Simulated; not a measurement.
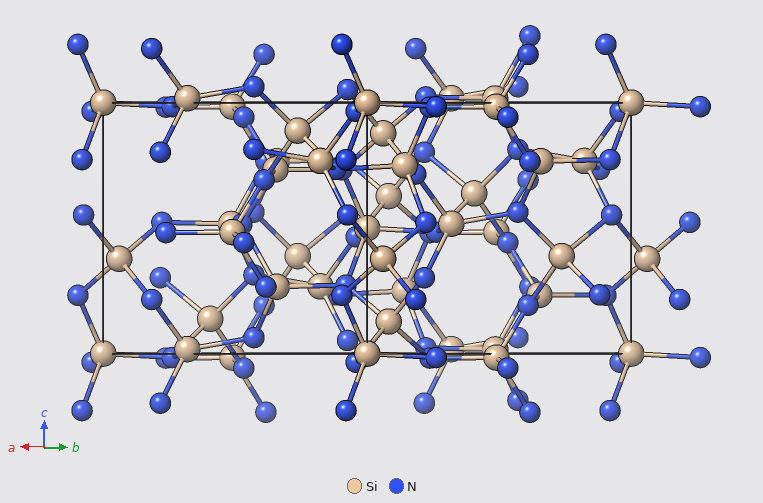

Ball-and-stick representation of a periodic structure, projected along [110]. The simulation cell is drawn as a box. Some atoms of the next cells are drawn as well.

The lattice constants are a = 9.59 Å, b = 9.59 Å, c = 7.77 Å, α = 66.12°, β = 66.12°, γ = 89.05°.

Connected in the drawing: N–Si up to 2.11 Å (cut-off distances).

The composition is Si24N31.

Question: What are the neighbours of N?

Answer: Three Si at about 1.6 to 1.9 Å.

Question: How do the bonded atoms link up through the crystal?

Answer: The bonds build a three-dimensional framework.

The cell started as a structure as deposited in the Crystallography Open Database, repeated into a supercell with a point defect put in. Earlier steps of the study may have refined or changed the cell and positions. A calculation with the program used it as input.

At this level of theory the cell isn't at rest (compressed, at 5 GPa and force components up to 3.9 eV/Å), so its distances can differ from those at equilibrium, the more so the softer the solid.

The run behind this (55 atoms in its input) needed 1.8 min on one thread of Intel Xeon Platinum 8488C (Sapphire Rapids). The command was `dft run input.yaml --threads 1 --pin off --max-ram 3072MiB --backend cpu --events-out ev --progress --plain --runs-dir out`. The host was shared with other jobs. The program was a development build.
